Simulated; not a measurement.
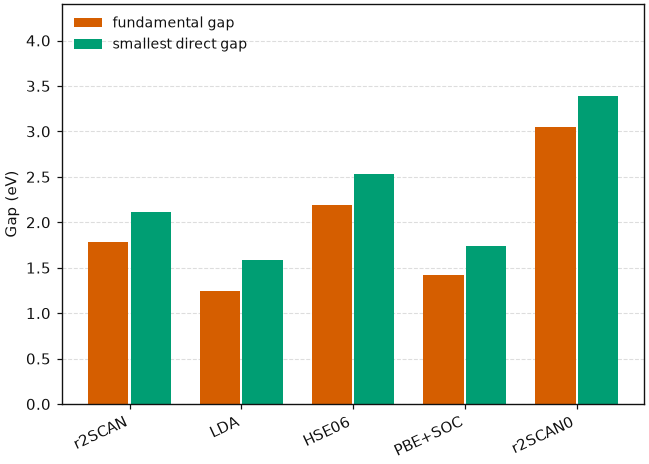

Gaps of InS, space group Pnnm, 8 atoms in the cell, at several levels of theory on one cell (plane waves and PAW; edges over the mesh and the special points).

> How does the gap depend on the level, and does its kind change?

In rising order: LDA 1.25 eV, PBE+SOC 1.41 eV, r2SCAN 1.78 eV, HSE06 2.19 eV and r2SCAN0 3.05 eV. It is indirect at every level.

Timing: 5 timed runs behind this took 8.8 s to 3.3 min of wall time each (median 44 s), on 4 threads of Intel Xeon Platinum 8488C (Sapphire Rapids). Shared hosts; development build.
